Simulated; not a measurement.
System: Li₂PdO₂.

Input file:

```
crystal:
  lattice:
    - [-1.536314986, 1.9398952199, 4.7254513447]
    - [1.536314986, -1.9398952199, 4.7254513447]
    - [1.536314986, 1.9398952199, -4.7254513447]
  atoms:
    - { symbol: Li, position: [0.3012377646, 0.3012377646, 0.0] }
    - { symbol: Li, position: [0.6987622354, 0.6987622354, 0.0] }
    - { symbol: Pd, position: [0.0, 0.0, 0.0] }
    - { symbol: O, position: [0.1492639442, 0.6492639442, 0.5] }
    - { symbol: O, position: [0.8507360558, 0.3507360558, 0.5] }
basis:
  ecutwfc: 420
kpoints:
  mp_grid: { grid: [12, 12, 12] }
hamiltonian:
  xc: pbe
scf:
  occupations: { method: gaussian, width: 0.02 }
output:
  forces: true
  stress: true
  eigenvalues: true
  write_density: true
  write_potential: true
  elf: true
  volumetric_format: npy
relax:
  adjacent_minimum: "off"
  f_tol: 0.01
  max_steps: 30
  cell: { stress_tol: 0.1, fix: [volume] }
```

Run with:

```sh
dft run input.yaml --threads 1 --pin off --max-ram 2560MiB --backend cpu --events-out ev --progress --plain --runs-dir out
```

Below, planes, directions and counts refer to the conventional cell (a = 3.06 Å, b = 3.90 Å, c = 9.44 Å, α = 90.00°, β = 90.00°, γ = 90.00°).

The fields are those of the relaxed geometry.

Space group Immm; changed on purpose from its base cell (volume × 1.06, shape and atoms relaxed); computed pressure about −5 GPa in this cell.

The calculation used DFT PBE, scalar-relativistic, plane waves, PAW.

**Predict the valence pseudo-density and electron localisation function between the atoms.**

Li–O (2.01 Å): the density is about 0.35 e/Å³ at the midpoint; the ELF peaks at about 0.85 in the valence shell of O, 0.7 Å from its nucleus, and falls to about 0.05 next to Li; an ionic contact with no shared pair.

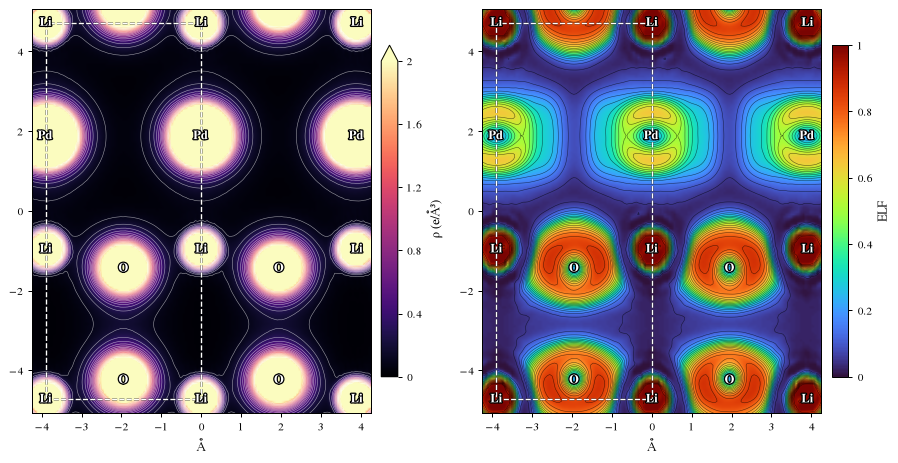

Computed valence pseudo-density and electron localisation function on the (100) plane of the conventional cell, in this order. 

Core electrons are frozen (PAW), and the valence fields are smoothed inside the atomic spheres.

Time and hardware: the PBE fixed-volume relaxation behind this (5 atoms in its input) took 97 s of wall time on one thread (processor not recorded). The program was a development build.
